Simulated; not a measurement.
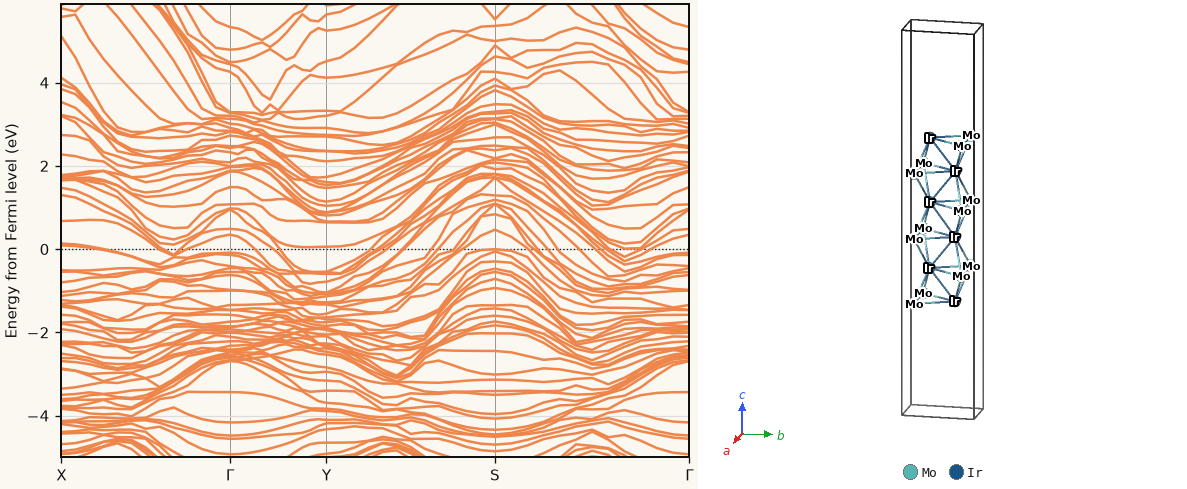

Band structure of a (100) slab cut from MoIr (Pmma), ended by MoIr planes, 12 atoms in the cell, beside the structure. DFT PBE, scalar-relativistic, plane waves, PAW, no spin polarisation, 12×7×1 k mesh, Gaussian smearing of 0.1 eV. Energies are counted from the Fermi level.

A metal: bands cross the Fermi level along this path. Bands cross the Fermi level on every line of the path. At Y the nearest levels lie 0.55 eV below and 0.06 eV above the Fermi level.

Spin-orbit coupling is left out, which matters for Ir.

Cost: the PBE single point behind this (12 atoms in its input) took 3.3 min of wall time on 4 threads of Arm Neoverse V1, with a peak memory of 2.3 GiB. The host was shared with other jobs. The program was a development build.
